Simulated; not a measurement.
System: NbN.

Input file:

```
crystal:
  lattice:
    - [2.9892244454, 0.0, 0.0]
    - [-1.4946122227, 2.5887443074, 0.0]
    - [0.0, 0.0, 5.5457235464]
  atoms:
    - { symbol: Nb, position: [0.3333333333, 0.6666666667, 0.25] }
    - { symbol: Nb, position: [0.6666666667, 0.3333333333, 0.75] }
    - { symbol: "N", position: [0.0, 0.0, 0.0] }
    - { symbol: "N", position: [0.0, 0.0, 0.5] }
basis:
  ecutwfc: 420
kpoints:
  mp_grid: { grid: [18, 18, 8] }
hamiltonian:
  xc: pbe
scf:
  occupations: { method: gaussian, width: 0.1 }
output:
  forces: true
  stress: true
  eigenvalues: true
  write_density: true
  write_potential: true
  elf: true
  volumetric_format: npy
relax:
  adjacent_minimum: "off"
  f_tol: 0.01
  max_steps: 80
  cell: { stress_tol: 0.05 }
```

Command:

```sh
dft run input.yaml --threads 1 --pin off --max-ram 2560MiB --backend cpu --events-out ev --progress --plain --runs-dir out
```

Below, planes, directions and counts refer to the conventional cell (a = 2.98 Å, b = 2.98 Å, c = 5.57 Å, α = 90.00°, β = 90.00°, γ = 120.00°).

The fields are those of the run's last geometry, not of the input's.

Space group P6₃/mmc; a structure taken from a database or generated by program, which may or may not match a known phase.

These are results of DFT PBE, scalar-relativistic, plane waves, PAW, not measurements.

### What will maps of the valence pseudo-density and electron localisation function show?

Nb–N (2.21 Å): the density is about 0.55 e/Å³ at the midpoint; the ELF peaks at about 0.80 in the valence shell of N, 0.7 Å from its nucleus, and is about 0.20 at the midpoint: no localised pair shows between them.

### Does the calculation make it a metal, or give it a gap?

It has no gap at the Fermi level in this calculation; for some compounds with open d or f shells that is a failure of the functional, or of the magnetic order tried, and not a property.

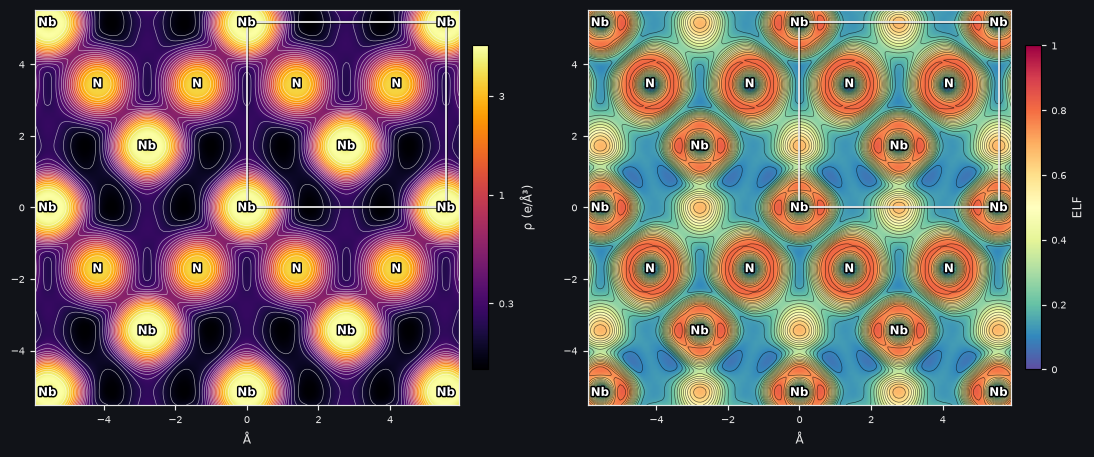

Computed valence pseudo-density and electron localisation function on the (110) plane of the conventional cell, in this order. 

The PBE cell relaxation behind this (4 atoms in its input) took 52 s of wall time on one thread of Arm Neoverse V1, with a peak memory of 0.42 GiB. The host was shared, and the program was a development build.
